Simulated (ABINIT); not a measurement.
System: CsBr.

The calculation's input:

```
pp_dirpath "./"
pseudos "Cs.GGA_PBE-JTH.xml, Br.GGA_PBE-JTH.xml"

structure "poscar:POSCAR"
natom 2

ecut 20.0
pawecutdg 40.0

kptopt 1
ngkpt 6 6 6
nshiftk 1
shiftk 0.0 0.0 0.0

ixc 11

nband 12
occopt 3
tsmear 0.00183747

nstep 100
tolvrs 1.0e-9

iomode 3
prtwf 0
prteig 0
prtebands 0
enunit 1
prtden 1
prtvha 1
prtvclmb 1
prtpot 1
```

Command:

```sh
abinit run.abi > log 2>&1
```

Below, planes, directions and counts refer to the conventional cell (a = 7.32 Å, b = 7.32 Å, c = 7.32 Å, α = 90.00°, β = 90.00°, γ = 90.00°).

Space group Fm-3m; a cell that goes back to a database of computed crystals (as listed there, or changed since), not necessarily the ambient phase.

Method: Kohn-Sham DFT of a periodic cell, PBE, JTH PAW PBE v2.0 (ABINIT).

### What can the converged valence pseudo-density tell about the bonding?

Cs–Br (3.66 Å): the density is about 0.07 e/Å³ at the midpoint.

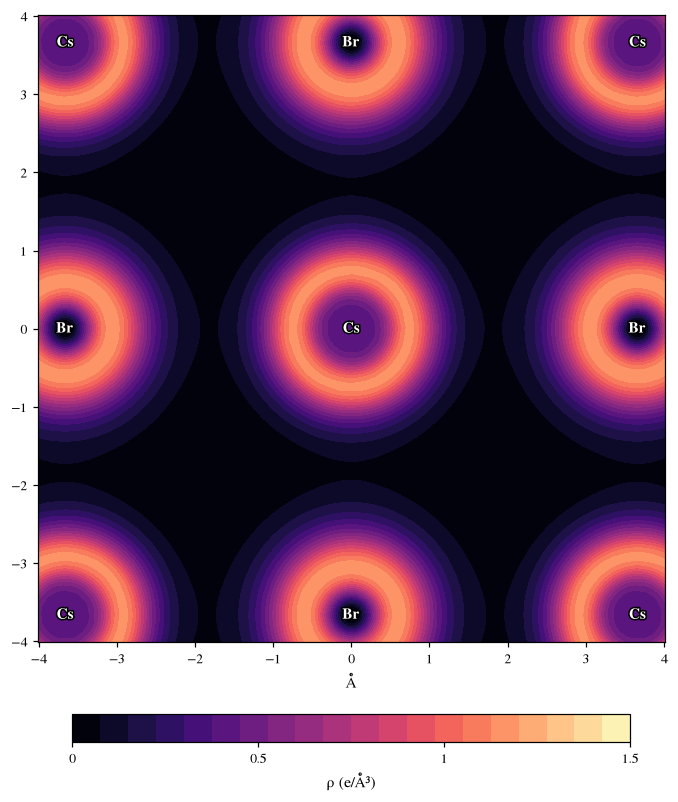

Computed valence pseudo-density on the (010) plane of the conventional cell. 

The density is the valence pseudo-density of a PAW calculation; it isn't the true density close to the nuclei.

The PBE single point behind this (2 atoms in its input) took 22 s on one thread of Intel Xeon Platinum 8259CL (Skylake/Cascade Lake). The host was shared with other jobs, which can slow a run.
